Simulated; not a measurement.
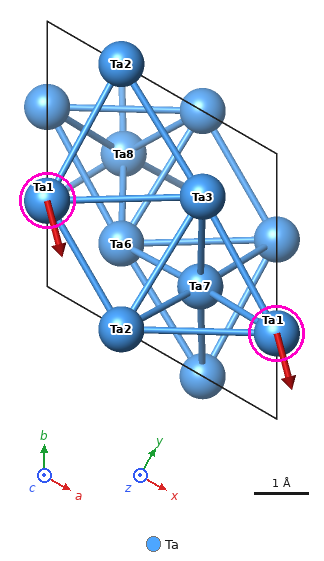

A scan of crystalline Ta (P6_322): Ta1 (one in each cell of 8 atoms) is moved along Cartesian [1 -1 0], all else fixed. The picture shows the reference cell. The red arrows give the direction of positive displacement. The ringed atoms are those of the scanned coordinate. A ball-and-stick model of the cell of the calculation, seen along the c axis.

The calculation used an electronic-structure code, DFT PBEsol, scalar-relativistic, plane waves, PAW. Settings: plane-wave cutoff 420 eV; k-point mesh 12 × 12 × 6; occupations gaussian; smearing width 0.15 eV; no spin polarisation. Energies (free energies at the smearing named) are counted from the relaxed crystal.

```
Ta
1.0
     4.97045    0.00000    0.00000
    -2.48523    4.30454    0.00000
     0.00000    0.00000    8.36837
Ta
8
Direct
  0.00000 0.32317 0.00000
  0.32317 0.00000 0.00000
  0.67683 0.67683 0.00000
  0.00000 0.67683 0.50000
  0.67683 0.00000 0.50000
  0.32317 0.32317 0.50000
  0.66667 0.33333 0.75000
  0.33333 0.66667 0.25000
```

### Give the energy at each point (the displacement: −0.100, −0.050, 0.000, 0.025, 0.075 Å).

```tsv
displacement (Å)	ΔE (meV/cell)
−0.100	52.1
−0.050	12.9
0.000	0.0
0.025	3.4
0.075	29.5
```

The lowest computed point lies at the displacement 0.00 Å (0.0 meV/cell). The curvature at zero is about 10 eV/Å². At the highest point the shortest interatomic distance is 2.64 Å, against 2.69 Å in the reference. The distortion takes the space group from P6_322 to P1.

The computed profile:

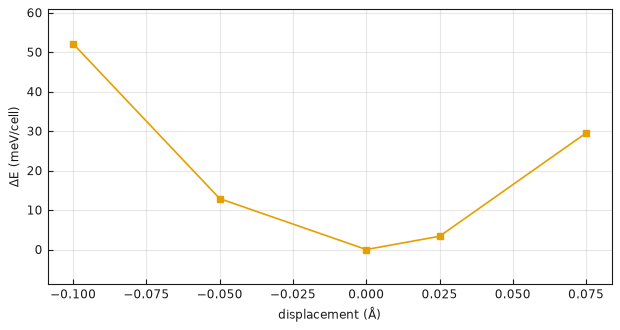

Run times: 5 of the runs behind this (PBEsol single point; inputs of 8 atoms) took 21 to 88 s of wall time each (median 60 s), on 2 threads of AMD EPYC 9R45 (Zen 5) or Intel Xeon 6975P-C (Granite Rapids). Launch command: `dft run input.yaml --threads 2 --pin off --max-ram 5120MiB --backend cpu --events-out ev --progress --plain --runs-dir out`. The hosts were shared, so the times are rough. The program was a development build.
